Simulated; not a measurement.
Consider AgTe4Au.

Input file:

```
crystal:
  lattice:
    - [9.0611523209, 0.0, 0.0735737211]
    - [0.0, 4.5796340334, 0.0]
    - [-5.8152392791, 0.0, 8.4734251609]
  atoms:
    - { symbol: Ag, position: [0.5, 0.5179471227, 0.25] }
    - { symbol: Ag, position: [0.5, 0.4820528773, 0.75] }
    - { symbol: Te, position: [0.7033445771, 0.0324361054, 0.7053394272] }
    - { symbol: Te, position: [0.2966554229, 0.0324361054, 0.7946605728] }
    - { symbol: Te, position: [0.2966554229, 0.9675638946, 0.2946605728] }
    - { symbol: Te, position: [0.7033445771, 0.9675638946, 0.2053394272] }
    - { symbol: Te, position: [0.1934288876, 0.398858048, 0.9552421211] }
    - { symbol: Te, position: [0.8065711124, 0.398858048, 0.5447578789] }
    - { symbol: Te, position: [0.8065711124, 0.601141952, 0.0447578789] }
    - { symbol: Te, position: [0.1934288876, 0.601141952, 0.4552421211] }
    - { symbol: Au, position: [0.0, 0.0, 0.0] }
    - { symbol: Au, position: [0.0, 0.0, 0.5] }
basis:
  ecutwfc: 420
kpoints:
  mp_grid: { grid: [6, 8, 4] }
hamiltonian:
  xc: pbesol
scf:
  occupations: { method: gaussian, width: 0.1 }
output:
  forces: true
  stress: true
  eigenvalues: true
  write_density: true
  write_potential: true
  elf: true
  volumetric_format: npy
relax:
  adjacent_minimum: "off"
  f_tol: 0.005
  max_steps: 50
  cell: { stress_tol: 0.05 }
```

Command:

```sh
dft run input.yaml --threads 8 --pin off --max-ram 22528MiB --backend cpu --events-out ev --progress --plain --runs-dir out
```

Below, planes, directions and counts refer to the conventional cell (a = 8.84 Å, b = 4.35 Å, c = 10.12 Å, α = 90.00°, β = 124.32°, γ = 90.00°).

The fields are those of the relaxed geometry.

Space group P2/c.

The calculation used DFT PBEsol, scalar-relativistic, plane waves, PAW.

Q: Predict the valence pseudo-density and electron localisation function between the atoms.

A: Ag–Te (2.73 Å): the density is about 0.39 e/Å³ at the midpoint; the ELF is about 0.45 at the midpoint.

Q: Does the calculation make it a metal, or give it a gap?

A: It has no gap at the Fermi level in this calculation.

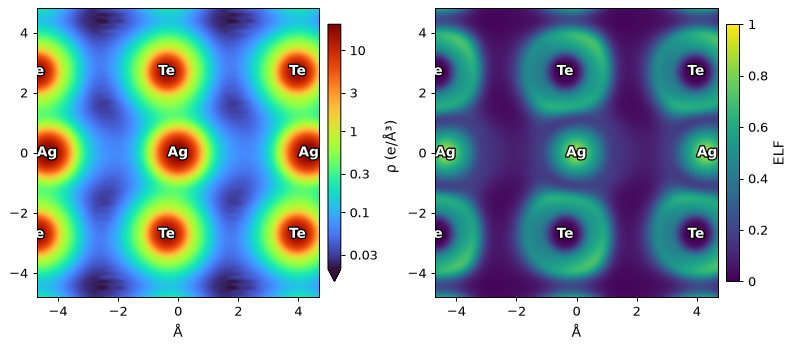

Computed valence pseudo-density and electron localisation function on the (101̄) plane of the conventional cell, in this order. 

The density is the valence pseudo-density of a PAW calculation; it isn't the true density close to the nuclei.

Cost: the PBEsol cell relaxation behind this (12 atoms in its input) took 5.4 min (wall time) on 8 threads of Arm Neoverse V1, with a peak memory of 3.2 GiB. The host was shared with other jobs. The program was a development build.
